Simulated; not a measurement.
# Run report: Ti6O, single-point calculation (part 1 of 2)

The run: single-point calculation of Ti6O (14 atoms in the cell). Method and program: DFT r2SCAN, scalar-relativistic, plane waves, PAW, spin-polarised.

The structure derives from an entry of the Crystallography Open Database. It belongs to a series of runs on one base structure; here: structure reported for this formula (P-31c, No. 163). Figures and captions count atoms from 1; the log counts them from 0 in places.

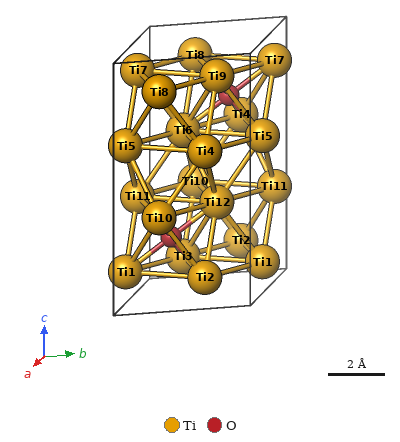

*The structure (ball-and-stick view of the cell of the calculation, seen slightly off an axis; atoms are numbered from 1 in the order of the input).*

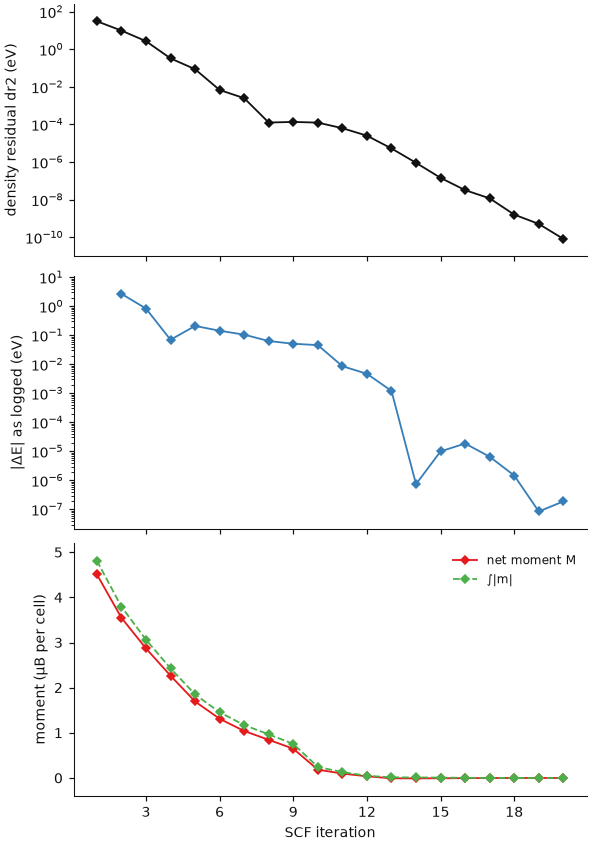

*Convergence of the self-consistent field: density residual dr2, size of the energy change and magnetic moment against the SCF iteration.*

The residual falls almost steadily, with no more than small rises. The net moment goes from 4.5 to 0.0 μB per cell, and ∫|m| falls to zero.

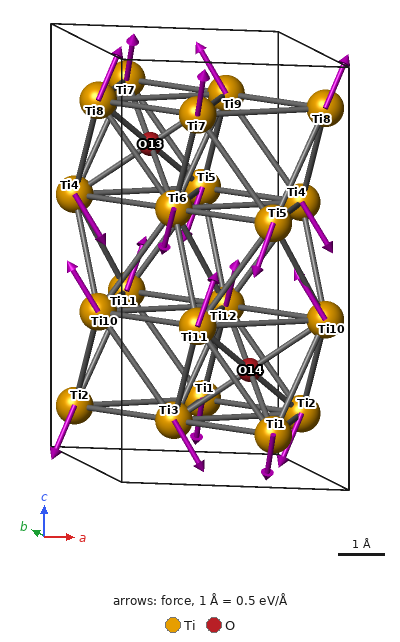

*Forces on the atoms as pink arrows (ball-and-stick view of the cell of the calculation, seen slightly off an axis; atoms are numbered from 1 in the order of the input).*

The largest act on all 12 Ti atoms (0.67 eV/Å). The geometry is not a stationary point of this energy.

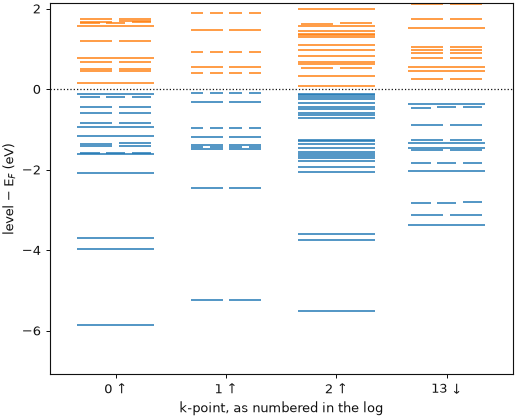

*Kohn–Sham levels near the Fermi level (dotted) at the few k-points that the log prints; levels within 0.02 eV of each other stand side by side.*

The system is metallic on the full mesh.

The input and output of the run follow.

## The input
```yaml
crystal:
  lattice:
    - [5.1399997508, 0.0, 0.0]
    - [-2.5699998754, 4.4513703597, 0.0]
    - [0.0, 0.0, 9.48]
  atoms:
    - { symbol: Ti, position: [0.6667333333, 0.9999666667, 0.125], spin: 1.0 }
    - { symbol: Ti, position: [3.33333e-05, 0.6667666667, 0.125], spin: 1.0 }
    - { symbol: Ti, position: [0.3332333333, 0.3332666667, 0.125], spin: 1.0 }
    - { symbol: Ti, position: [0.9999666667, 0.6667333333, 0.625], spin: 1.0 }
    - { symbol: Ti, position: [0.6667666667, 3.33333e-05, 0.625], spin: 1.0 }
    - { symbol: Ti, position: [0.3332666667, 0.3332333333, 0.625], spin: 1.0 }
    - { symbol: Ti, position: [0.3332666667, 3.33333e-05, 0.875], spin: 1.0 }
    - { symbol: Ti, position: [0.9999666667, 0.3332333333, 0.875], spin: 1.0 }
    - { symbol: Ti, position: [0.6667666667, 0.6667333333, 0.875], spin: 1.0 }
    - { symbol: Ti, position: [3.33333e-05, 0.3332666667, 0.375], spin: 1.0 }
    - { symbol: Ti, position: [0.3332333333, 0.9999666667, 0.375], spin: 1.0 }
    - { symbol: Ti, position: [0.6667333333, 0.6667666667, 0.375], spin: 1.0 }
    - { symbol: O, position: [0.3333333333, 0.6666666667, 0.75] }
    - { symbol: O, position: [0.6666666667, 0.3333333333, 0.25] }
basis:
  ecutwfc: 500
kpoints:
  mp_grid: { grid: [6, 6, 2] }
hamiltonian:
  xc: r2scan
scf:
  occupations: { method: gaussian, width: 0.1 }
  lower_state_search: "off"
output:
  forces: true
  stress: true
  eigenvalues: true
  populations: true
magnetization:
  spin_polarized: true
```

Launch command:
```bash
dft run input.yaml --threads 4 --pin off --max-ram 8192MiB --backend cpu --events-out ev --progress --plain --runs-dir out
```

## The program's output
```
Engine: dft, aarch64-unknown-linux-gnu
Pseudopotentials: kind: paw
Pseudopotential: Ti, paw, valence charge 12, recommended cutoff 500 eV (meta_gga), Ti.paw
Pseudopotential: O, paw, valence charge 6, recommended cutoff 500 eV (meta_gga), O.paw
Functional definition: r2SCAN
  parameter k0 = 0.174
  parameter k1 = 0.065
  parameter a1 = 4.9479
  exchange = r2scan_x(k0 = k0, k1 = k1, a1 = a1)
  correlation = r2scan_c
Crystal: 14 atoms, lattice volume = 216.903 Å³
Basis set: ecut = 500 eV, 5543 PW (Γ), exchange–correlation on 160×160×288 points (64 copies of the dense FFT grid, shifted against one another)
Bands: 101, of which v1, the nominal top of the filled ones, is band 78 counted from 1 (77 counted from 0)
Symmetry: 12 space group operations
Space group: P-31c (ITA 163), of the structure as read, at distance tolerance 6.0e-5 Å
Magnetic group: BNS 163.79 (UNI 1309), of the structure as read, at distance tolerance 6.0e-5 Å
k-points: 14 of 72
Non-local potential: Ti, projectors of the file, l = 0: 3, l = 1: 2, l = 2: 3, l = 3: 1
Non-local potential: O, projectors of the file, l = 0: 2, l = 1: 2, l = 2: 1
PAW form: soft (Blöchl's): semilocal exchange-correlation on the pseudo side does not see the compensation charge
PAW frozen core: Ti, regenerated for the run's functional (the file was generated under x = pbe(κ = 0.804, μ = 0.2195149727645171), c = pbe(β = 0.06672455060314922))
PAW frozen core: O, regenerated for the run's functional (the file was generated under x = pbe(κ = 0.804, μ = 0.2195149727645171), c = pbe(β = 0.06672455060314922))
PAW one-centre angular grid: Ti, 590 points (default); XC on 160 Gauss nodes
PAW one-centre angular grid: O, 302 points (default); XC on 160 Gauss nodes
Initial density: superposition of atomic densities (chi_scale 0.1, normalization cell, long waves kept (reshape's long-wave potential 0.05 eV rms))
Starting moments: Σ|m| = 12 μB on 12 of 14 sites
Initial wavefunctions: pseudopotential atomic-orbital guess
Functional: x = r2scan, c = r2scan; τ floored in thin density (d = 2e-4 eV/Å³)
```

Run time: the r2SCAN single point behind this (14 atoms in its input) took 50 s of wall time on 4 threads of Arm Neoverse V2, with a peak memory of 1.7 GiB. The host was shared with other jobs. The program was a development build.
